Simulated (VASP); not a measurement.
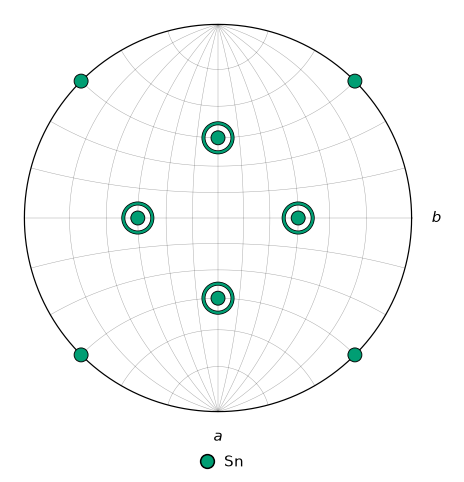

For EuSn3, a cell listed in the Materials Project, as set up for an electronic-structure calculation: directions from one europium atom at (0, 0, 0) to its bonded neighbours, in stereographic projection down c (filled: above the plane of the page or in it, open: below). The drawing is computed from the coordinates (standard cell, symmetry found to 0.002 Å).

Neighbours are counted up to 3.77 Å for Sn.

```
CELL_PARAMETERS angstrom
4.76441 0.00000 0.00000
0.00000 4.76441 0.00000
0.00000 0.00000 4.76441
ATOMIC_POSITIONS crystal
Eu 0.00000 0.00000 0.00000
Sn 0.50000 0.00000 0.50000
Sn 0.50000 0.50000 0.00000
Sn 0.00000 0.50000 0.50000
```

Q: How many neighbours are there, and at what angles?

A: 12: 12 Sn at 3.37 Å. Angles between bonds: 60° (24×), 90° (12×), 120° (24×), 180° (6×).

Q: What is the site's symmetry in the crystal?

A: Point group m-3m (Oh), order 48: three fourfold axes, four threefold axes, six twofold axes, nine mirror planes, an inversion centre. In Pm-3m, No. 221 this is Wyckoff position 1a.

Timing: the PBE single point behind this (4 atoms in its input) took 3.2 min on one MPI rank of Intel Xeon Platinum 8488C (Sapphire Rapids). Command: `mpirun -np 1 vasp_std > vasp.out`. The host was shared with other jobs, which can slow a run.
